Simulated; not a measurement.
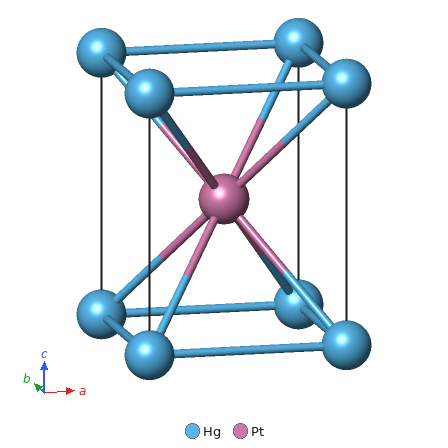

System: HgPt, space group P4/mmm (No. 123). The picture shows the conventional cell.

Starting cell:
```yaml
crystal:
  lattice:
    - [3.02366, 0.00000, 0.00000]
    - [0.00000, 3.02366, 0.00000]
    - [0.00000, 0.00000, 3.98766]
  atoms:
    - { symbol: Hg, position: [0.00000, 0.00000, 0.00000] }
    - { symbol: Pt, position: [0.50000, 0.50000, 0.50000] }
```

Calculation: periodic Kohn-Sham DFT of a crystal at fixed atoms, scaled to the stated factor times the given cell, energy less spherical unpolarised free atoms. Level: PBE, no spin-orbit coupling.

- method: all-electron LAPW
- relativity: scalar
- k mesh: 12×12×9
- occupations: Fermi–Dirac
- smearing width: 0.05 eV
- basis error target: 1 (meV/atom)
- nucleus: Gaussian

V(given) is 18.23 Å³/atom.

Describe the result: the energy less free atoms against V/V(given). The V/V(given) takes the values 0.950, 0.975, 1.000, 1.025, 1.050.

A third-order Birch–Murnaghan fit gives V0 = 18.06 Å³/atom, B0 = 146 GPa and B′ = 6.0. The energy less free atoms is −3.0885 eV/atom at V/V(given) 0.950 and −3.0778 eV/atom at 1.050; the lowest computed point is at V/V(given) 1.000 (−3.1029 eV/atom), and no other minimum shows among the points.

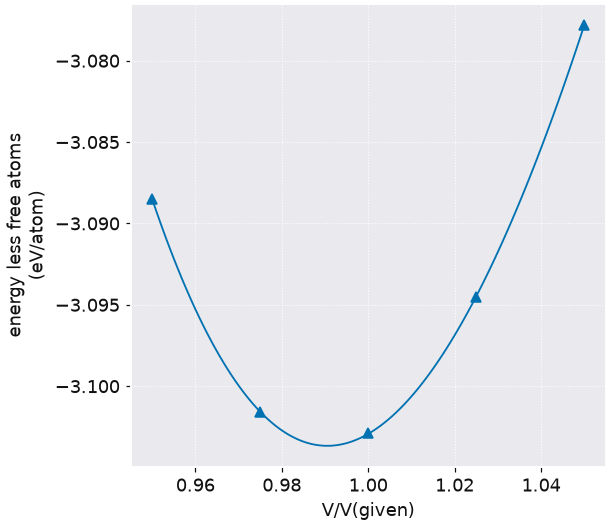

Note: no spin-orbit coupling on heavy atoms; the atomic fractions, and in a volume scan the shape, are frozen while scaling, which makes layered, chain and framework solids too stiff.

Cost: 5 timed runs behind this (inputs of 2 atoms) took 30 to 43 s of wall time each (median 31 s), on one thread of Intel Xeon 6975P-C (Granite Rapids). Launch command: `dft run input.yaml --threads 1 --pin off --max-ram 2048MiB --backend cpu --events-out ev --progress --plain --runs-dir out`. The hosts were shared with other jobs. The program was a development build.
